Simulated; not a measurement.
Consider PbS.

Space group Cmc2_1. Spin-orbit coupling, left out here, splits and shifts the levels of such heavy elements, by tenths of an eV up to several eV. The cell comes from a database of computed structures, not from a measurement.

```
CELL_PARAMETERS angstrom
-4.11388 0.00000 0.00000
0.00000 7.13166 0.00000
0.00000 0.00000 -7.55994
ATOMIC_POSITIONS crystal
Pb 0.50000 0.49897 0.51327
Pb 0.00000 0.99897 0.51327
Pb 0.50000 0.50103 0.01327
Pb 0.00000 0.00103 0.01327
S 0.50000 0.83285 0.30753
S 0.00000 0.33285 0.30753
S 0.50000 0.16715 0.80753
S 0.00000 0.66715 0.80753
```

Computed with DFT PBE, scalar-relativistic, plane waves, PAW.

**Which states lie at the band edges, or at the Fermi level if it is a metal?**

It is gapped, with a Kohn–Sham gap of 0.61 eV on the k-point mesh. The top of the valence band: S 3p (70 %), Pb 6s (20 %) and Pb 6p (10 %) by Löwdin projection on a minimal orbital set; in space S about 75 % and Pb about 25 %. The bottom of the conduction band: Pb 6p (75 %) and S 3s (15 %) by Löwdin projection on a minimal orbital set; in space Pb about 55 % and S about 45 %.

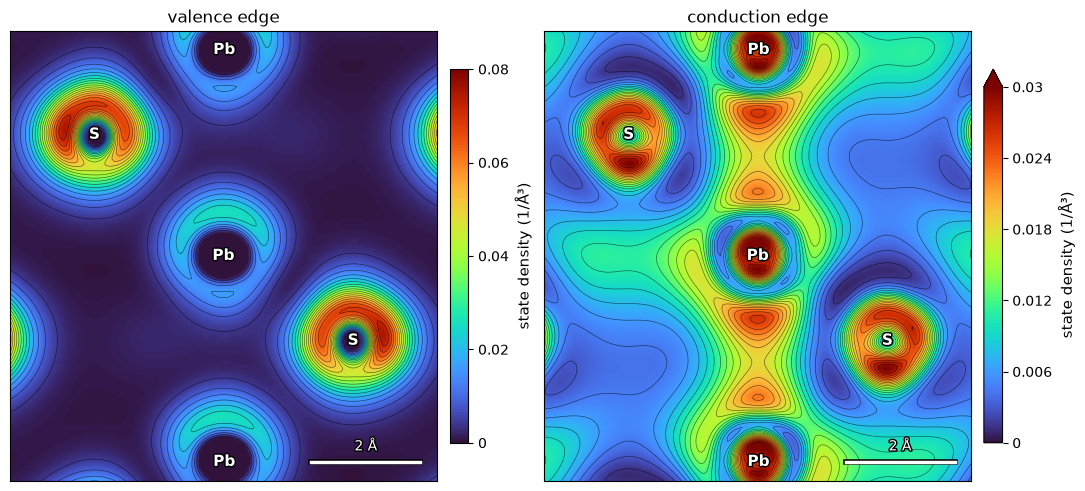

Computed densities of these states (windows −0.6 to 0.0 eV and +0.6 to +1.2 eV about the valence-band maximum) on the (100) plane of the conventional cell.

The plotted fields are those of the smooth pseudo-waves, so they aren't physical inside the PAW spheres.

Cost: of two timed runs behind this (inputs of 4 atoms), the shorter took 16 s of wall time and the longer 40 s, on one thread of Arm Neoverse V1. Launch command: `dft run input.yaml --threads 1 --pin off --max-ram 2560MiB --backend cpu --events-out ev --progress --plain --runs-dir out`. The hosts were shared, and the program was a development build.
